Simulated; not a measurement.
**Energy of BN along a shift of atoms along one path**

System: BN (8 atoms in the cell).
Method: DFT r2SCAN, scalar-relativistic, plane waves, PAW, no spin polarisation.

The 8 runs differ only in the geometry, by a shift of atoms along one path in a fixed cell. The shift s is measured from run 5: N5 moves along the Cartesian direction (−0.71, −0.71, 0.00), and B1, B2, B3, B4, N6, N7 and N8 with it in fixed proportion. The structure derives from a Materials Project entry.

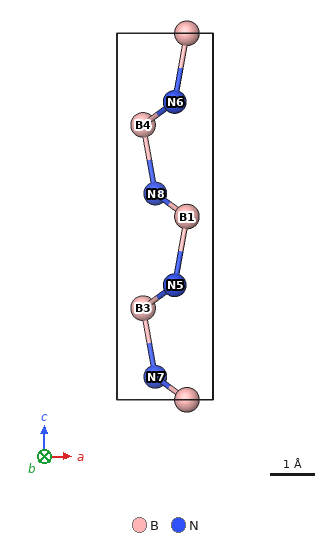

Figure 1. The structure of run 5 (ball-and-stick view of the cell of the calculation, along the b axis; atoms are numbered from 1 in the order of the input). An atom can appear more than once, as a periodic image.

## Input of run 5
```yaml
crystal:
  lattice:
    - [2.5439665234, 0.0, 0.0]
    - [-1.2719832617, 2.2031396356, 0.0]
    - [0.0, 0.0, 8.4154898692]
  atoms:
    - { symbol: B, position: [0.7283585707, 0.3784949415, 0.4998997955] }
    - { symbol: B, position: [0.7283585707, 0.3784949415, 0.9998997955] }
    - { symbol: B, position: [0.2716414293, 0.6215050585, 0.2498997955] }
    - { symbol: B, position: [0.2716414293, 0.6215050585, 0.7498997955] }
    - { symbol: "N", position: [0.6009019409, 0.2851902127, 0.3126002045] }
    - { symbol: "N", position: [0.6009019409, 0.2851902127, 0.8126002045] }
    - { symbol: "N", position: [0.3990980591, 0.7148097873, 0.0626002045] }
    - { symbol: "N", position: [0.3990980591, 0.7148097873, 0.5626002045] }
basis:
  ecutwfc: 500
kpoints:
  mp_grid: { grid: [12, 12, 4] }
hamiltonian:
  xc: r2scan
scf:
  occupations: { method: gaussian, width: 0.05 }
output:
  forces: true
  stress: true
  eigenvalues: true
```

Command:
```bash
dft run input.yaml --threads 2 --pin off --max-ram 5120MiB --backend cpu --events-out ev --progress --plain --runs-dir out
```

Run 2 differs from it as follows:
```diff
-    - { symbol: B, position: [0.7283585707, 0.3784949415, 0.4998997955] }
-    - { symbol: B, position: [0.7283585707, 0.3784949415, 0.9998997955] }
-    - { symbol: B, position: [0.2716414293, 0.6215050585, 0.2498997955] }
-    - { symbol: B, position: [0.2716414293, 0.6215050585, 0.7498997955] }
-    - { symbol: "N", position: [0.6009019409, 0.2851902127, 0.3126002045] }
-    - { symbol: "N", position: [0.6009019409, 0.2851902127, 0.8126002045] }
-    - { symbol: "N", position: [0.3990980591, 0.7148097873, 0.0626002045] }
-    - { symbol: "N", position: [0.3990980591, 0.7148097873, 0.5626002045] }
+    - { symbol: B, position: [0.5741288106, 0.2655909211, 0.4998997955] }
+    - { symbol: B, position: [0.5741288106, 0.2655909211, 0.9998997955] }
+    - { symbol: B, position: [0.4258711894, 0.7344090789, 0.2498997955] }
+    - { symbol: B, position: [0.4258711894, 0.7344090789, 0.7498997955] }
+    - { symbol: "N", position: [0.7653137553, 0.4055480142, 0.3126002045] }
+    - { symbol: "N", position: [0.7653137553, 0.4055480142, 0.8126002045] }
+    - { symbol: "N", position: [0.2346862447, 0.5944519858, 0.0626002045] }
+    - { symbol: "N", position: [0.2346862447, 0.5944519858, 0.5626002045] }
```

## Results, with one run withheld

| run | shift s of N5 (Å) | free energy per atom, from the lowest run given (meV) | pressure (GPa) | gap on the mesh (eV) | force along the path (eV/Å) |
| --- | --- | --- | --- | --- | --- |
| 1 | −0.4500 | 436.92 | 0.59 | 3.66 | 24.458 |
| 2 | −0.3750 | ? | ? | ? | ? |
| 3 | −0.2250 | 0.11 | −0.15 | 5.63 | 6.190 |
| 4 | −0.0750 | 0.00 | −0.16 | 5.58 | −6.152 |
| 5 | 0.0000 | 86.27 | −0.51 | 5.27 | −12.219 |
| 6 | 0.0750 | 227.77 | −0.74 | 4.40 | −17.847 |
| 7 | 0.1125 | 317.29 | −0.68 | 3.76 | −20.292 |
| 8 | 0.1500 | 417.40 | −0.47 | 3.04 | −22.350 |

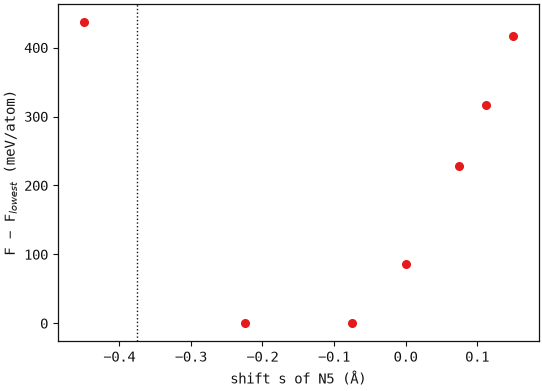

Figure 2. Free energy per atom of the runs given; the dotted line marks run 2.

Estimate the energy of run 2 from the others.

A cubic polynomial in the coordinate, fitted to the 7 runs given, misses them by at most 1.47 meV per atom. With x = s + 0.0589, it reads F = 15.127 + 927.88 x + 4921.7 x² − 534.85 x³ (meV per atom). At run 2 it gives 230.49 meV per atom, and the run itself gives 233.87. The slope of the fit gives a force −dF/ds of 18.752 eV/Å along the path (summed over the atoms that move), and the printed forces give 18.717 eV/Å. The fit has its minimum at s = −0.1518 Å. The gap on the mesh lies between 3.04 eV (run 8) and 5.63 eV (run 3); run 2 has 4.70 eV. These are gaps of this functional on this mesh, which can miss the band edges; they aren't the measured gap.

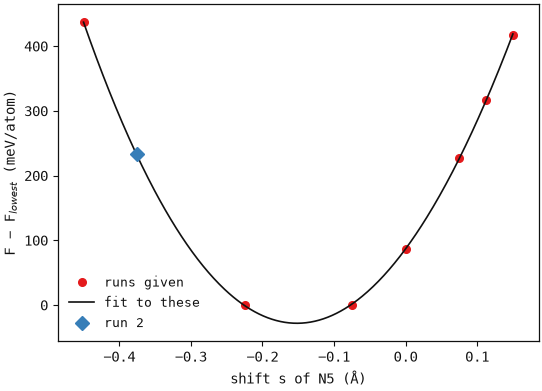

Figure 3. The fit and the withheld run.

## Output, shortened to warnings, some set-up lines, iterations and results (run 2)
```
Basis set: ecut = 500 eV, 1195 PW (Γ), exchange–correlation on 80×80×256 points (64 copies of the dense FFT grid, shifted against one another)
Symmetry: 4 space group operations
k-points: 222 of 576 (time reversal used)
Initial density: superposition of atomic densities (neutral atoms: chi_scale 0, normalization atom), corrected by the library's trained network
[...]
SCF iter   1: F=—  HF=-2173.390154 eV  |F-HF|=—  |Δ(HF+E_count)|=         —  Δρ=1.04e-2  dr2=3.23e-2  dr2_τ=1.23e0  ethr=1.77e-3  ⟨swp⟩=5.9  Hψ=26380  notcnv=0  defer=76
SCF iter   2: F=—  HF=-2173.769616 eV  |F-HF|=—  |Δ(HF+E_count)|=   3.79e-1  Δρ=6.62e-3  dr2=8.12e-3  dr2_τ=4.81e-4  ethr=1.01e-4  ⟨swp⟩=2.8  Hψ=12344  notcnv=0  defer=716
SCF iter   3: F=—  HF=-2173.770520 eV  |F-HF|=—  |Δ(HF+E_count)|=   9.03e-4  Δρ=4.54e-4  dr2=5.41e-5  dr2_τ=6.79e-5  ethr=2.54e-5  ⟨swp⟩=2.8  Hψ=8589  notcnv=0  defer=494
SCF iter   4: F=—  HF=-2173.770573 eV  |F-HF|=—  |Δ(HF+E_count)|=   5.33e-5  Δρ=1.38e-4  dr2=4.32e-6  dr2_τ=3.53e-7  ethr=1.69e-7  ⟨swp⟩=2.0  Hψ=8013  notcnv=0  defer=494
SCF iter   5: F=—  HF=-2173.770575 eV  |F-HF|=—  |Δ(HF+E_count)|=   2.02e-6  Δρ=3.62e-5  dr2=3.17e-7  dr2_τ=5.82e-8  ethr=1.35e-8  ⟨swp⟩=2.0  Hψ=7479  notcnv=0  defer=494
SCF iter   6: F=-2173.770575 eV  HF=-2173.770575 eV  |F-HF|=1.52e-10  |Δ(HF+E_count)|=   1.01e-7  Δρ=1.46e-5  dr2=4.99e-8  dr2_τ=2.24e-9  ethr=3.13e-10  ⟨swp⟩=9.1  Hψ=23559  …
SCF 1 converged in 6 iterations: F = -2173.770575 eV  dr2 = 4.99e-8
SCF converged after 6 iterations
Free energy (F): -2173.770575 eV
Harris-Foulkes:  -2173.770575 eV  (|F-HF|=1.52e-10)
Internal energy: -2173.770575 eV  (E = F + TS)
E sigma→0 (E₀):  -2173.770575 eV
Fermi energy:    13.956164 eV
--- Per-component energies (eV) ---
  E_band       = 93.395601
  E_kinetic    = 741.408111
  E_local      = -689.586988  (includes V_loc(G=0)·N_el)
  E_nonlocal   = 223.700532
  E_hartree    = 196.058519
  E_xc         = -368.640288
  E_vxc        = -510.216882  (∫ρ·V_xc dr)
  E_paw        = -837.356890  (= ΣΔE_a)
  E_vpaw       = -91.964886  (= ΣTr[D̂ρ^β])
  E_aug_tail   = 0.000074  (compensation charges beyond the density's cutoff)
  E_vtau       = 27.935445  (kinetic-family band-sum trace: ∫τ·v_τ [+ j·A + Jᵃ·Aᵃ] dr)
  E_ewald      = -1439.161620
  E_core_change = -0.192027  (= ΣΔE_core)
  E_smearing   = -0.000000  (= −TS)
  E_closure    = -0.000000  (closes the sum)
  Σ components = -2173.770575   (vs F -2173.770575, Δ=0.00e0)
--- Forces (eV/Å), atoms counted from 1 ---
  atom   1  B      1.09242174     1.30995389     0.18633004
  atom   2  B      1.09242174     1.30995389     0.18633004
  atom   3  B     -1.09242174    -1.30995389     0.18633004
  atom   4  B     -1.09242174    -1.30995389     0.18633004
  atom   5  N     -2.34339598    -2.02042223    -0.18635795
  atom   6  N     -2.34339598    -2.02042223    -0.18635795
  atom   7  N      2.34339598     2.02042223    -0.18635795
  atom   8  N      2.34339598     2.02042223    -0.18635795
  max |Σ_I F_I| component: 1.12e-4 eV/Å
--- Stress (GPa, compression-positive) ---
        2.005567      -0.930277       0.000000
       -0.930261     -11.789605       0.000000
        0.000000       0.000000       8.769822
  P = ⅓ Tr σ = -0.3381 GPa (-3.381 kbar)
```

Time and hardware: 8 timed runs behind this (r2SCAN single point; inputs of 8 atoms) took 10 to 12 s of wall time each (median 11 s), on 2 threads of Intel Xeon 6975P-C (Granite Rapids). The hosts were shared with other jobs. The program was a development build.
